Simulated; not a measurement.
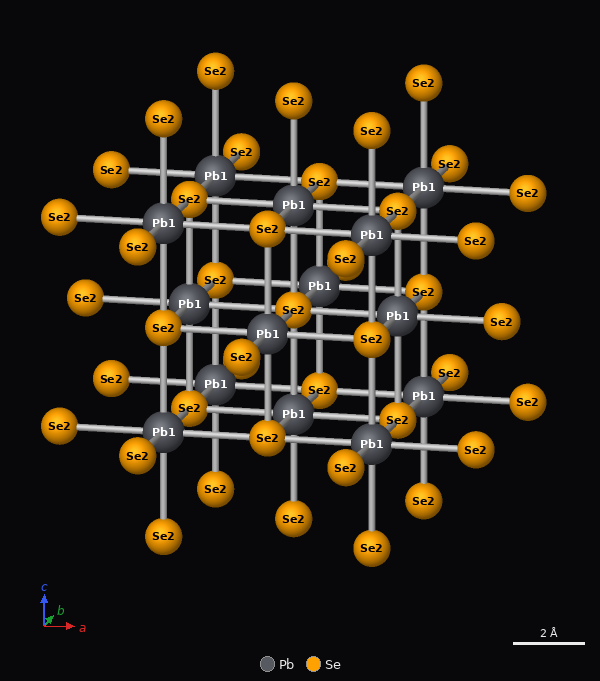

This is a symmetric starting cell of PbSe. The picture is a ball-and-stick view of the conventional cell (4 times the calculation's cell), seen slightly off an axis. Lengths and directions refer to the drawn axes.

All numbers below come from DFT PBE, scalar-relativistic, plane waves, PAW. Set-up: plane-wave cutoff 420 eV; k-point mesh 10 × 10 × 10; occupations gaussian; smearing width 0.05 eV; no spin polarisation.

Change: All lengths are scaled by +4.8 % (volume +15.1 %), the atoms keeping their fractional coordinates. No relaxation follows. The starting cell wasn't computed here and needn't be at equilibrium, so the pressure needn't be due to the change alone.

Q: What does the calculation give for the changed structure?

A: Among the bonded contacts that change: Pb–Se 3.062 → 3.209 Å. The space group stays Fm-3m (No. 225). The pressure is −3.6 GPa (not all of it need come from the change, since the unchanged cell can be under pressure at this level too). All forces vanish by symmetry.

Drawn alike, the variant:

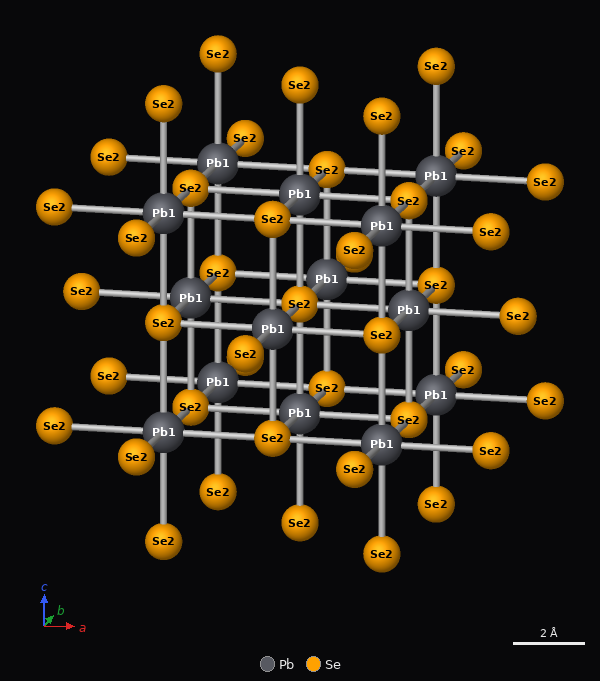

Run time: the PBE single point behind this (2 atoms in its input) took 7.4 s (wall time) on one thread (processor not recorded). Command: `dft run input.yaml --threads 1 --pin off --max-ram 1331MiB --backend cpu --events-out ev --progress --plain --runs-dir out`. The program was a development build.
